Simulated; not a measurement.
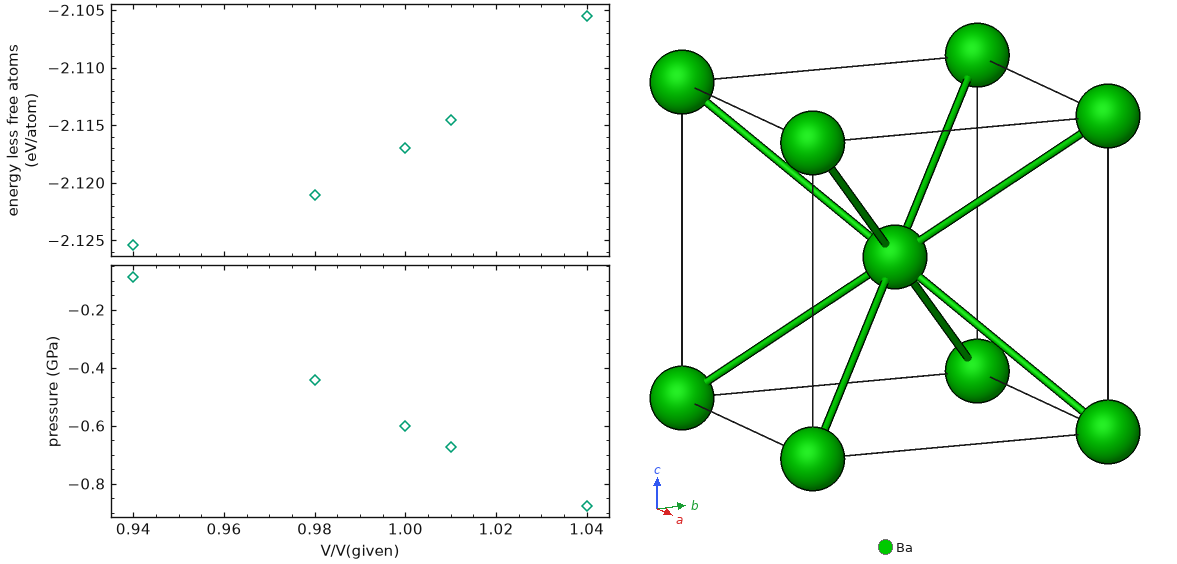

Figure. Energy less free atoms and pressure against V/V(given) for Ba, space group Im-3m (No. 229). The conventional cell is drawn beside the plot.

V(given) is 62.50 Å³/atom.

The energy less free atoms rises from −2.1254 eV/atom at V/V(given) 0.94 to −2.1055 eV/atom at 1.04. The pressure falls from −0.087 GPa at V/V(given) 0.94 to −0.877 GPa at 1.04.

How it was computed, with an electronic-structure code: periodic Kohn-Sham DFT of a crystal at fixed atoms, scaled to the stated factor times the given cell; pressure positive in compression, energy less spherical unpolarised free atoms. Level: PBEsol.

- method: all-electron LAPW
- relativity: scalar
- k mesh: 10×10×10
- occupations: Fermi–Dirac
- smearing width: 0.05 eV
- basis error target: 0.5 (meV/atom)
- nucleus: Gaussian

Cell as given: a = 4.330 Å, b = 4.330 Å, c = 4.330 Å, α = 109.47°, β = 109.47°, γ = 109.47°; 1 atom.

Caveats: no spin-orbit coupling on heavy atoms; the volumes run don't bracket the minimum of the energy, so any equilibrium value is extrapolated.

Run times: 5 timed runs behind this took 3.1 to 4.3 s of wall time each (median 3.3 s), on one thread of Intel Xeon Platinum 8488C (Sapphire Rapids). Launch command: `dft run input.yaml --threads 1 --pin off --max-ram 3072MiB --backend cpu --events-out ev --progress --plain --runs-dir out`. The hosts were shared, and the program was a development build.
